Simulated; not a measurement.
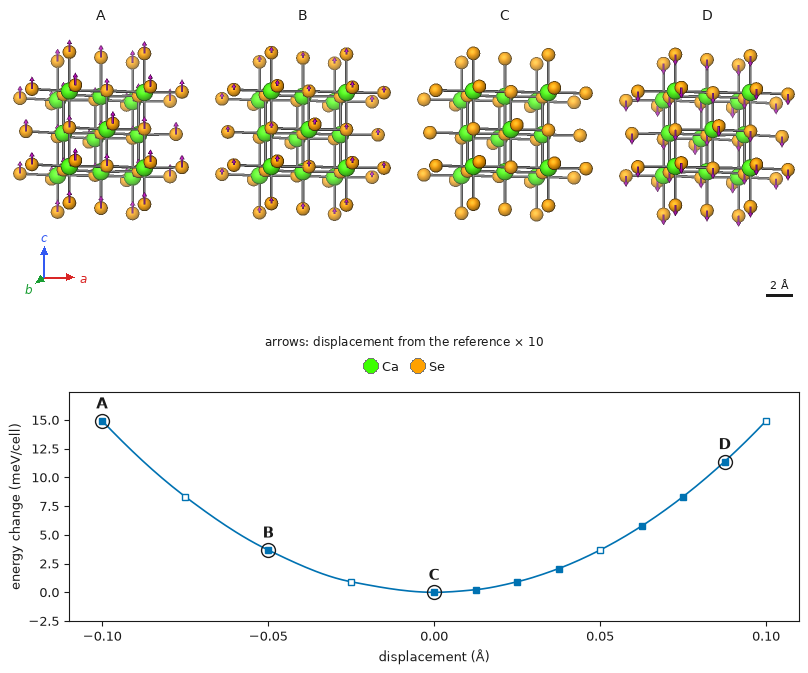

Solid CaSe (Fm-3m): the whole Se sublattice is shifted rigidly, towards the nearest copy of atom 1 (Ca) at 2.956 Å, all else fixed. The lettered frames are marked on the plot. Hollow markers are points alike by symmetry, not computed again. The picture is a ball-and-stick view of the conventional cell (4 times the calculation's cell), seen along the b axis, with a slight tilt. Purple arrows: displacements from the reference. Lengths and directions refer to the drawn axes.

All numbers below come from DFT PBEsol, scalar-relativistic, plane waves, PAW. (plane-wave cutoff 420 eV; k-point mesh 8 × 8 × 8; occupations gaussian; smearing width 0.05 eV; no spin polarisation). Energies (free energies at the smearing named) are counted from the cell as listed in its source, which wasn't relaxed.

> Read off the main features of the energy profile.

The lowest computed point lies at the displacement 0.00 Å (0.0 meV/cell). At the ends of the scan the energy is 14.9 meV/cell (−0.10 Å) and 14.9 meV/cell (0.10 Å). A fit over the points gives a curvature at zero of about 2.9 eV/Å² per cell. The well is symmetric. At the highest point the shortest interatomic distance is 2.86 Å, against 2.96 Å in the reference. The distortion takes the space group from Fm-3m to I4mm.

The computed points:

```tsv
displacement (Å)	energy change (meV/cell)
−0.1000	14.9
−0.0750	8.3
−0.0500	3.7
−0.0250	0.9
0.0000	0.0
0.0125	0.2
0.0250	0.9
0.0375	2.1
0.0500	3.7
0.0625	5.8
0.0750	8.3
0.0875	11.4
0.1000	14.9
```

Points that are alike by symmetry were computed once.

Cost: 8 of the runs behind this (PBEsol single point; inputs of 2 atoms) took 1.8 to 5.2 s of wall time each (median 5.1 s), on one thread (processor not recorded). Launch command: `dft run input.yaml --threads 1 --pin off --max-ram 1228MiB --backend cpu --events-out ev --progress --plain --runs-dir out`. The program was a development build.
